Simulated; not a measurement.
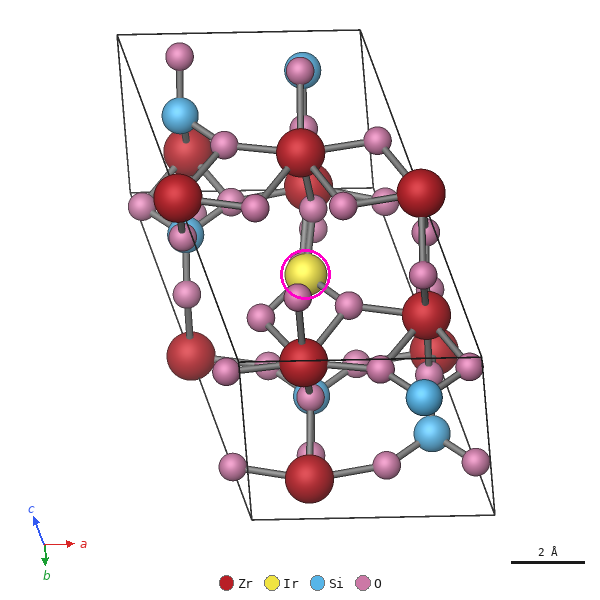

Ball-and-stick model, viewed from a general direction. One supercell is framed, with atoms on its boundary repeated. The host is ZrSiO4, in a cell of 36 sites, and the cell carries a charge of +1. A ring marks the defect's site.

> Where does the cell differ from the host, and how?

Iridium on a silicon site (a substitutional impurity). It is bonded to four O at about 1.8 Å. Not all metal-metal contacts are counted.

Run with DFT PBE, scalar-relativistic, plane waves, PAW and these settings: an energy cutoff of 420 eV, k-points on a 2×2×2 grid, Gaussian smearing of 0.01 eV, collinear spins.

> Is there a net moment in the defective cell?

Yes, 2.0 μB in the cell.

The atoms were relaxed in the host's cell with the program, DFT PBE, scalar-relativistic, plane waves, PAW.

The PBE relaxation behind this (36 atoms in its input) needed 6.5 min (wall time) on 4 threads of Intel Xeon at 2.5 GHz (Skylake/Cascade Lake), with a peak memory of 2.2 GiB. The machine was shared, so the time is rough. The program was a development build.
